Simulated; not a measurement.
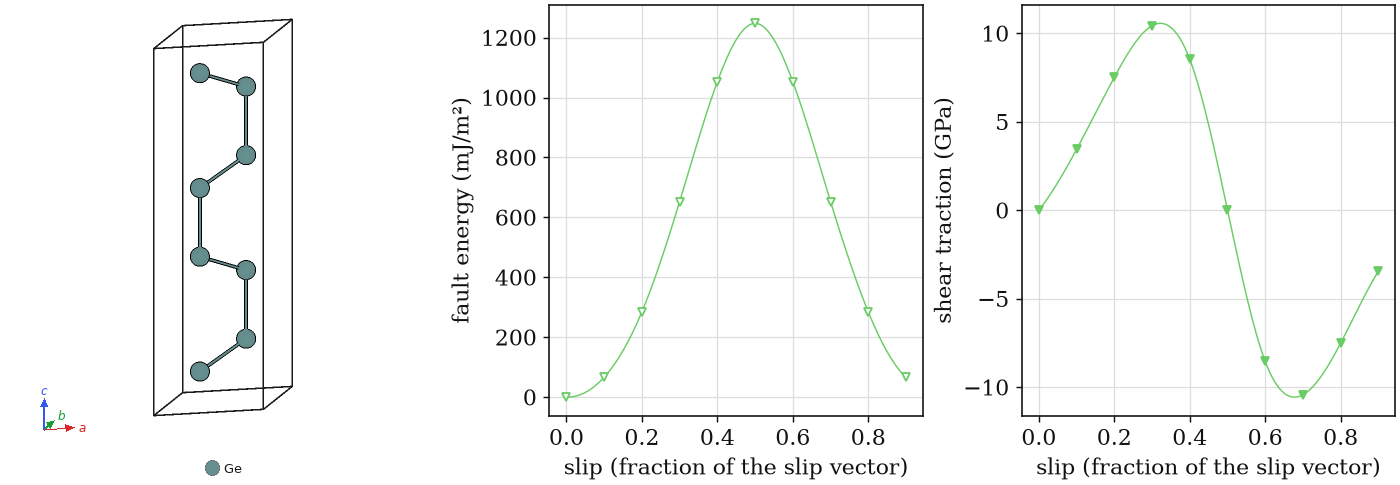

The plot gives the computed fault energy and shear traction against slip for Ge, space group P6_3/mmc (No. 194). The cell is drawn beside the plot.

Structure:
```
CELL_PARAMETERS angstrom
-3.99697 0.00000 0.00000
-1.99848 -3.46148 0.00000
0.00000 0.00000 13.19273
ATOMIC_POSITIONS crystal
Ge 0.66667 0.66667 0.65646
Ge 0.66667 0.66667 0.15646
Ge 0.33333 0.33333 0.90646
Ge 0.33333 0.33333 0.40646
Ge 0.66667 0.66667 0.84354
Ge 0.66667 0.66667 0.34354
Ge 0.33333 0.33333 0.09354
Ge 0.33333 0.33333 0.59354
```

Calculation: rigid slide of a crystal across a plane by tilting cell vector c, one fault a cell, unrelaxed, by plane-wave density functional theory with PAW datasets, free energies less that of the undisturbed cell; scalar-relativistic. Level: PBEsol, no spin polarisation.

wave cutoff 420 eV; k mesh 13×13×4; occupations Gaussian; smearing width 0.15 eV; k shift (0, 0, 0) (mesh steps); start relaxed; height of the cut 0 (fraction of cell vector c); slip vector (1, 0) (multiples of cell vectors a and b).

The points at slip 0.6, 0.7, 0.8 and 0.9 follow from computed ones by symmetry.

> How high is the barrier to slip, and is there a metastable fault?

The highest fault energy among the points, a lower bound to the barrier to rigid slip along this vector, is 1250 mJ/m² at slip 0.5; no local minimum, hence no metastable fault, shows among the points.

> What does the shear traction do across the range?

It goes from 0.00 GPa at slip 0.0 to −3.44 GPa at 0.9, not monotonically, with a high of 10.43 GPa at 0.3 and a low of −10.43 GPa at 0.7.

> What does the calculation give for the spacing at cut?

2.47 Å.

Timing: 6 of the runs behind this (PBEsol single point; inputs of 8 atoms) took 13 to 95 s of wall time each (median 60 s), on 2 threads of virtual AMD Turin (Zen 5). Launch command: `dft run input.yaml --threads 2 --pin off --max-ram 5120MiB --backend cpu --events-out ev --progress --plain --runs-dir out`. The hosts were shared, so the times are rough. The program was a development build.
